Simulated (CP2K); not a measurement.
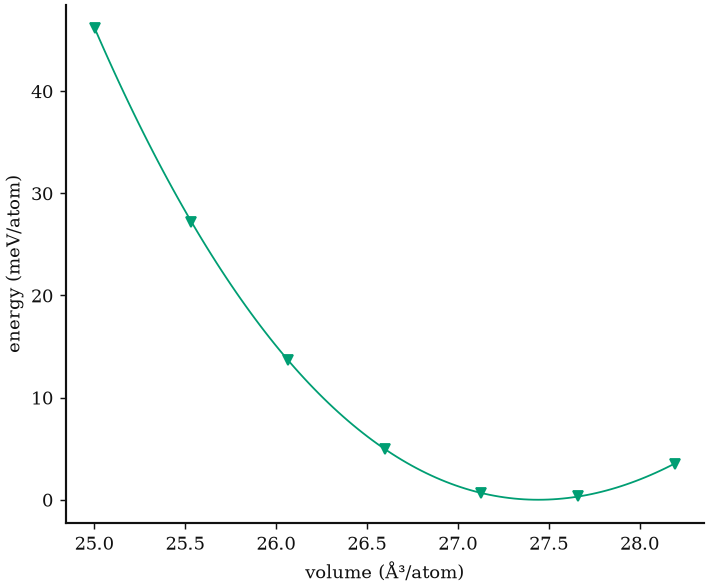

Plotted: energy against volume for SbAs, space group R3m (No. 160).

Cell as given: a = 4.396 Å, b = 4.396 Å, c = 4.396 Å, α = 55.09°, β = 55.09°, γ = 55.09°; 2 atoms.

How it was computed, with CP2K 2026.2: DFT in Gaussian orbitals with a plane-wave density, no spin polarisation; energies at scaled volumes of the given cell, shape and fractions fixed, counted from the fit's minimum, third-order Birch-Murnaghan fit. Level: PBE.

| setting | value |
| --- | --- |
| k mesh | 8×8×8 |
| occupations | Fermi–Dirac |
| smearing width | 0.05 eV |
| potentials | GTH PBE with UZH TZVP basis |
| density cutoff | 6123 eV |
| program settings | ngrids 4, basis sets Sb TZVP-MOLOPT-PBE-GTH-q5, basis sets As TZVP-MOLOPT-PBE-GTH-q5, cutoff ry 450 Ry, rel cutoff ry 60 Ry |

Tabulate the plotted points.

```tsv
volume (Å³/atom)	energy (meV/atom)
25.00	46.17
25.53	27.23
26.07	13.67
26.60	4.97
27.13	0.66
27.66	0.32
28.19	3.55
```

Note: the atomic fractions, and in a volume scan the shape, are frozen while scaling, which makes layered, chain and framework solids too stiff.

Timing: the PBE equation of state behind this (2 atoms in its input) took 1.9 min on one thread of Arm Neoverse V1. The host was shared with other jobs.
